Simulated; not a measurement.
WC: several calculations on one system

### Vibrations

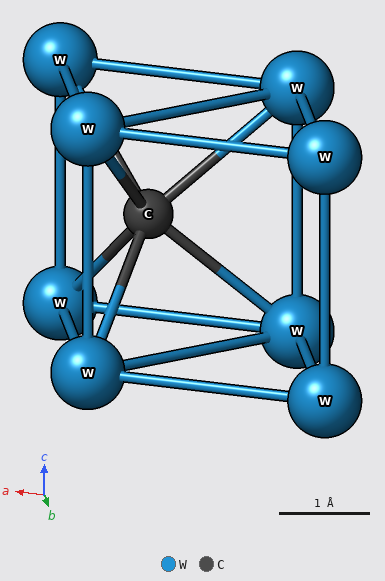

Normal modes of a crystal of WC relaxed at 5 GPa, at the zone centre. A ball-and-stick model of the cell of the calculation, seen from a free direction.

The calculation used DFT PBEsol, scalar-relativistic, plane waves, PAW. Set-up: plane-wave cutoff 420 eV; k-point mesh 18 × 18 × 14; occupations fermi dirac; smearing width 0.15 eV; target pressure 5 GPa; no spin polarisation.

The frequencies depend somewhat on the k-mesh and the smearing.

### List the optical modes.

The calculation's cell holds 2 atoms, so there are 3 optical modes, in 2 levels. The optical modes span A₂″ + E′. No level is unstable.

```csv
level,symmetry,frequency (cm⁻¹),activity
1,A₂″,607,infrared-active
2,E′,634,infrared- and Raman-active
```

In this calculation the crystal has no gap, so free carriers would screen its infrared response.

The displacement patterns (one member of each degenerate set):

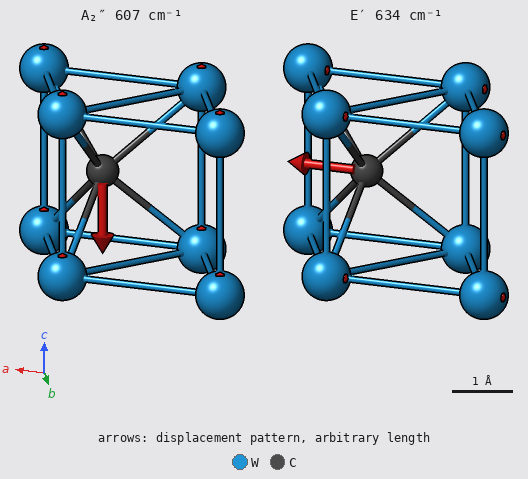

### One mode

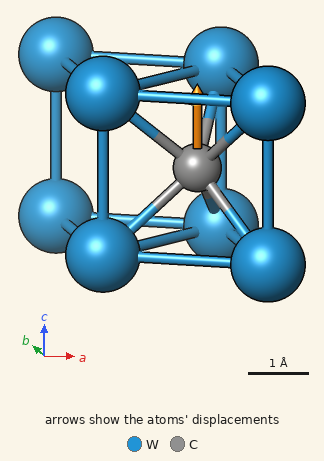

One vibrational mode of solid WC relaxed at 11 GPa at the zone centre. Displacements are drawn as orange arrows; their common scale and sign are arbitrary. The picture is a ball-and-stick view of the cell of the calculation, seen slightly off an axis.

These are results of DFT PBEsol, scalar-relativistic, plane waves, PAW, not measurements. Set-up: plane-wave cutoff 420 eV; k-point mesh 18 × 18 × 14; occupations fermi dirac; smearing width 0.15 eV; target pressure 11 GPa; no spin polarisation.

The frequencies depend somewhat on the k-mesh and the smearing.

Question: Describe the mode and give its frequency.

Answer: This is the A₂″ mode at 77.5 meV, the lowest optical level, infrared-active by symmetry. The C sublattice moves against the W sublattice, along c; the kinetic energy is shared as C 94 %, W 6 %. In this calculation the crystal has no gap, so free carriers would screen its infrared response.

### Softest mode

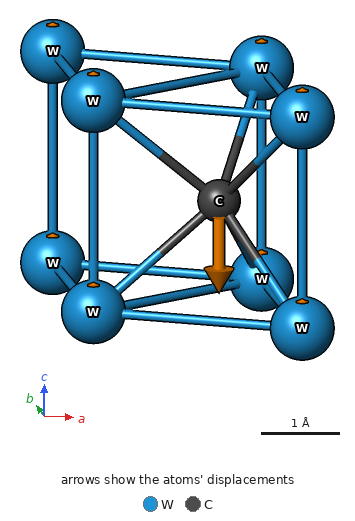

The lowest optical mode of solid WC relaxed at 22 GPa, space group P-6m2 (No. 187), at the zone centre. The orange arrows are the displacements of the atoms (eigenvector over the root of the mass), of arbitrary overall length and sign. A ball-and-stick model of the cell of the calculation, seen slightly off an axis.

The calculation used DFT PBEsol, scalar-relativistic, plane waves, PAW.

Input
```yaml
crystal:
  lattice:
    - [2.8484794577, 0.0, 0.0]
    - [-1.4242397288, 2.4668555725, 0.0]
    - [0.0, 0.0, 2.788727135]
  atoms:
    - { symbol: W, position: [0.0, 0.0, 0.0] }
    - { symbol: C, position: [0.6666666667, 0.3333333333, 0.5] }
basis:
  ecutwfc: 420
kpoints:
  mp_grid: { grid: [18, 18, 14] }
hamiltonian:
  xc: pbesol
scf:
  occupations: { method: fermi_dirac, width: 0.15 }
output:
  eigenvalues: true
phonons:
  method: dfpt
  eigenvectors: true
```

Launched with:
```bash
dft run input.yaml --threads 1 --pin off --max-ram 3072MiB --backend cpu --events-out ev --progress --plain --runs-dir out
```

The frequencies depend somewhat on the k-mesh and the smearing.

**Is the structure stable against all modes at this point?**

Yes: this softest mode has a real frequency, and so have all others here. That speaks for this wave vector alone: the rest of the zone isn't judged here. This is the A₂″ mode at 19.7 THz, the lowest optical level, infrared-active by symmetry. The C sublattice moves against the W sublattice, along c; the kinetic energy is shared as C 94 %, W 6 %. In this calculation the crystal has no gap, so free carriers would screen its infrared response.

Time and hardware: 3 timed runs behind this (PBEsol phonon) took 38 s of wall time each, on one thread of Intel Xeon 6975P-C (Granite Rapids). The hosts were shared, so the times are rough. The program was a development build.
